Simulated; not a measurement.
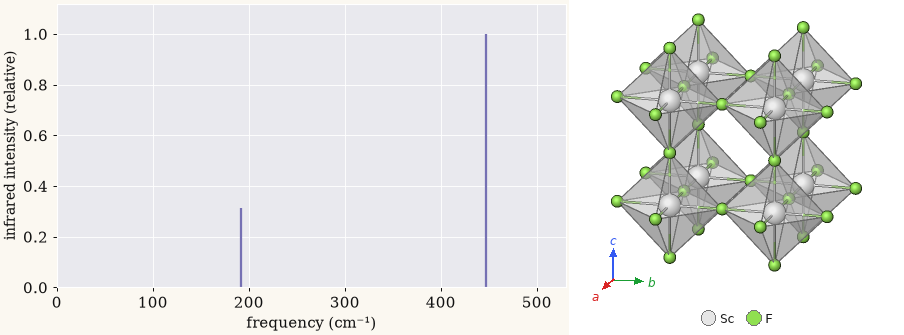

Method: perturbation theory at the zone centre of a relaxed insulator, optical modes (intensities summed over a level), dielectric tensors and Born charges, a negative frequency is imaginary, spin-unpolarised plane waves. Level: PBEsol.

periodic directions 3; potentials PAW; wave cutoff 420 eV; k mesh 6×6×6.

Structure:
```xyz
4
Lattice="4.0205 0.0000 0.0000 0.0000 4.0205 0.0000 0.0000 0.0000 4.0205" Properties=species:S:1:pos:R:3 pbc="T T T"
Sc    0.0000    0.0000    0.0000
F     2.0103    0.0000    0.0000
F     0.0000    2.0103    0.0000
F     0.0000    0.0000    2.0103
```

**Figure.** Infrared spectrum of the zone-centre phonons for ScF₃, space group Pm-3m (No. 221). The spectrum is scaled to its strongest line. These are zero-field (TO) frequencies; inactive modes don't show. The conventional cell is drawn beside the plot.

The strongest infrared line is at 446.7 cm⁻¹, followed by 192.3 (31 % of it).

Timing: the PBEsol phonon run behind this took 28 s on 2 threads of Arm Neoverse V2. Command: `dft run input.yaml --threads 2 --pin off --max-ram 2211MiB --backend cpu --events-out ev --progress --plain --runs-dir out`. The host was shared, so the time is rough. The program was a development build.
